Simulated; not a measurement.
The equilibrium volume of BN, sorted by core time

**What was measured.** The equilibrium volume of BN (F-43m) is reported as 5.91 Å³/atom at 295 K (arxiv:cond-mat/0702656). The runs below try to reproduce it.

Symmetry: F-43m, No. 216, cubic system. The conventional cell has a = 3.626 Å, b = 3.626 Å, c = 3.626 Å, α = 90.00°, β = 90.00°, γ = 90.00°. N (site symmetry -43m) has 4 B at 1.57 Å as nearest neighbours. B (site symmetry -43m) is surrounded by 4 N at 1.57 Å.

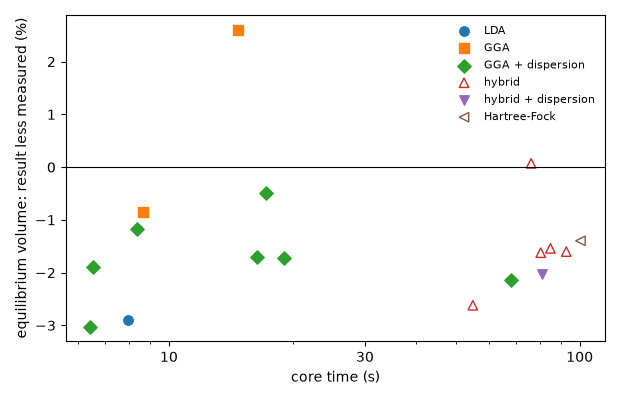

Miss against cost for the timed runs; open symbols mark coarse meshes.

| rung | level | program and potentials | cutoff (eV) | k mesh | smearing | task | spin | core time | chip | equilibrium volume (Å³/atom) | miss | notes |
| --- | --- | --- | --- | --- | --- | --- | --- | --- | --- | --- | --- | --- |
| GGA + dispersion | RPBE+D3(BJ) | unnamed code, built-in PAW | 420 | 13 × 13 × 13 | fermi-dirac 0.05 | relaxation of cell and atoms | off | 6.4 s | Intel Xeon Platinum 8488C Sapphire Rapids | 5.73 | -3.0 % | potentials made for PBE, which the program adapts in part |
| GGA + dispersion | PBEsol+D3(BJ) | unnamed code, built-in PAW | 420 | 13 × 13 × 13 | fermi-dirac 0.05 | relaxation of cell and atoms | off | 6.5 s | Intel Xeon Platinum 8488C Sapphire Rapids | 5.80 | -1.9 % | potentials made for PBE, which the program adapts in part |
| LDA | LDA | unnamed code, built-in PAW | 420 | 13 × 13 × 13 | fixed | equation of state | off | 8 s | Arm Neoverse V1 | 5.74 | -2.9 % | potentials made for PBE, which the program adapts in part |
| GGA + dispersion | revPBE+D3(BJ) | unnamed code, built-in PAW | 420 | 13 × 13 × 13 | fermi-dirac 0.05 | relaxation of cell and atoms | off | 8.4 s | Intel Xeon | 5.84 | -1.2 % | potentials made for PBE, which the program adapts in part |
| GGA | PBEsol | unnamed code, built-in PAW | 420 | 13 × 13 × 13 | fermi-dirac 0.05 | relaxation of cell and atoms | off | 8.7 s | Intel Xeon | 5.86 | -0.8 % | potentials made for PBE, which the program adapts in part |
| GGA | BLYP | unnamed code, built-in PAW | 420 | 13 × 13 × 13 | fermi-dirac 0.05 | relaxation of cell and atoms | off | 15 s | Intel Xeon | 6.06 | +2.5 % | potentials made for PBE, which the program adapts in part |
| GGA + dispersion | RPBE+D4 | unnamed code, built-in PAW | 420 | 13 × 13 × 13 | fermi-dirac 0.05 | relaxation of cell and atoms | off | 16 s | Intel Xeon | 5.81 | -1.7 % | potentials made for PBE, which the program adapts in part |
| GGA + dispersion | BLYP+D4 | unnamed code, built-in PAW | 420 | 13 × 13 × 13 | fermi-dirac 0.05 | relaxation of cell and atoms | off | 17 s | Intel Xeon | 5.88 | -0.5 % | potentials made for PBE, which the program adapts in part |
| GGA + dispersion | revPBE+D4 | unnamed code, built-in PAW | 420 | 13 × 13 × 13 | fermi-dirac 0.05 | relaxation of cell and atoms | off | 19 s | Intel Xeon | 5.81 | -1.7 % | potentials made for PBE, which the program adapts in part |
| hybrid | PBEsol0 | unnamed code, built-in PAW | 420 | 7 × 7 × 7 | fermi-dirac 0.15 | equation of state | off | 55 s | Arm Neoverse V2 | 5.76 | -2.5 % | coarse mesh; potentials made for PBE, which the program adapts in part |
| GGA + dispersion | BPBE+D3(BJ)+ATM | unnamed code, SPMS NC | 1034 | 13 × 13 × 13 | tetrahedron | equation of state | collinear, ferromagnetic start | 68 s | Arm Neoverse V2 | 5.78 | -2.2 % | potentials made for PBE |
| hybrid | B3LYP | unnamed code, built-in PAW | 420 | 7 × 7 × 7 | fermi-dirac 0.05 | relaxation of cell and atoms | off | 76 s | Intel Xeon | 5.91 | +0.0 % | coarse mesh; potentials made for PBE, which the program adapts in part |
| hybrid | HSE06 | unnamed code, built-in PAW | 420 | 7 × 7 × 7 | fermi-dirac 0.05 | relaxation of cell and atoms | off | 80 s | Intel Xeon | 5.81 | -1.7 % | coarse mesh; potentials made for PBE, which the program adapts in part |
| hybrid + dispersion | B3LYP+D3(BJ)+ATM | unnamed code, built-in PAW | 420 | 8 × 8 × 8 | fixed | relaxation of cell and atoms | off | 81 s | Arm Neoverse V1 | 5.79 | -2.0 % | potentials made for PBE, which the program adapts in part |
| hybrid | HSE03 | unnamed code, built-in PAW | 420 | 7 × 7 × 7 | fermi-dirac 0.05 | relaxation of cell and atoms | off | 85 s | Intel Xeon | 5.82 | -1.5 % | coarse mesh; potentials made for PBE, which the program adapts in part |
| hybrid | PBE0 | unnamed code, built-in PAW | 420 | 7 × 7 × 7 | fermi-dirac 0.05 | relaxation of cell and atoms | off | 93 s | Intel Xeon | 5.82 | -1.5 % | coarse mesh; potentials made for PBE, which the program adapts in part |
| Hartree-Fock | HF | unnamed code, built-in PAW | 420 | 7 × 7 × 7 | fermi-dirac 0.05 | relaxation of cell and atoms | off | 1.7 min | Intel Xeon | 5.83 | -1.4 % | coarse mesh; potentials made for PBE, which the program adapts in part |

Times are single runs on shared hosts and different chips, so they are rough; meshes, cutoffs and the tasks' sizes weigh on the time. Smearing widths are in eV. Meshes differ between rows, which moves values too. Meshes are those of the run's cell of 2 atoms unless a note names another. Relaxations stop with up to 0.15 GPa left, so their last digit isn't settled. Misses use the values as printed. Runs on faulty files, with rough fits or with known faults for this quantity aren't shown. No row holds spin-orbit coupling.

By rung: LDA 5.74; GGA + dispersion 5.73 to 5.88; GGA 5.86 to 6.06; hybrid + dispersion 5.79; hybrid on coarse meshes 5.76 to 5.91; Hartree-Fock on coarse meshes 5.83 (Å³/atom). Measured: 5.91 Å³/atom at 295 K (arxiv:cond-mat/0702656). Closest, coarse meshes and atomic bases left aside, is BLYP+D4 (-0.5 %). The runs are for a static lattice, while measurements hold temperature and zero-point motion.
